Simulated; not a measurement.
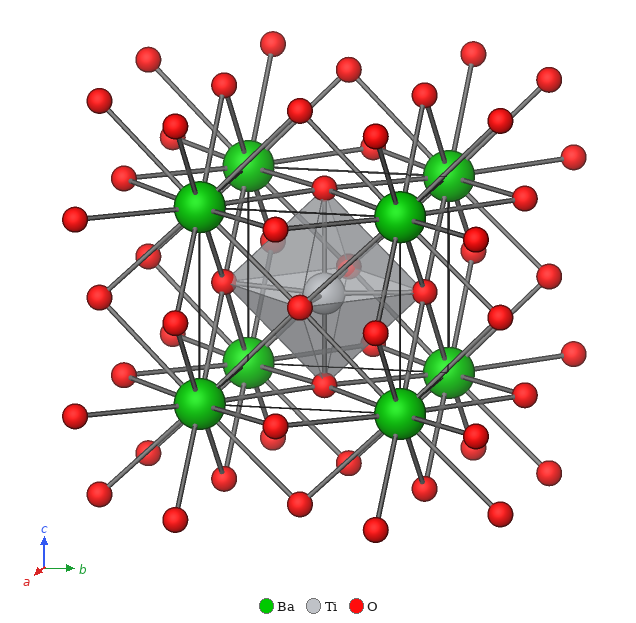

Shown here is a polyhedral view of the crystal, taken slightly off an axis. The conventional unit cell is drawn as a box. Some atoms of the next cells are drawn as well.

Cell parameters: a = 4.000 Å, b = 4.000 Å, c = 3.897 Å, α = 90.00°, β = 90.00°, γ = 90.00°.

The composition is BaTiO3.

What is the Hermann-Mauguin symbol of the space group?

Answer. P4mm (No. 99), with Ba on 1a, Ti on 1b, O on 1b and O on 2c.

What are the neighbours of Ba?

Answer. Twelve O in a cuboctahedral arrangement at about 2.8 Å.

Describe the connectivity.

Answer. The bonds build a three-dimensional framework.

State the type of polyhedra and their mode of sharing.

Answer. The polyhedra are TiO6 octahedra; they share corners.

Provenance: a structure as deposited in the Crystallography Open Database. The cell was then strained or its atoms displaced on purpose. The program was used for an electronic-structure calculation on it.

Time and hardware: the run behind this (5 atoms in its input) took 4 s (wall time) on 2 threads of Intel Xeon 6975P-C (Granite Rapids), with a peak memory of 0.51 GiB. The host was shared, and the program was a development build.
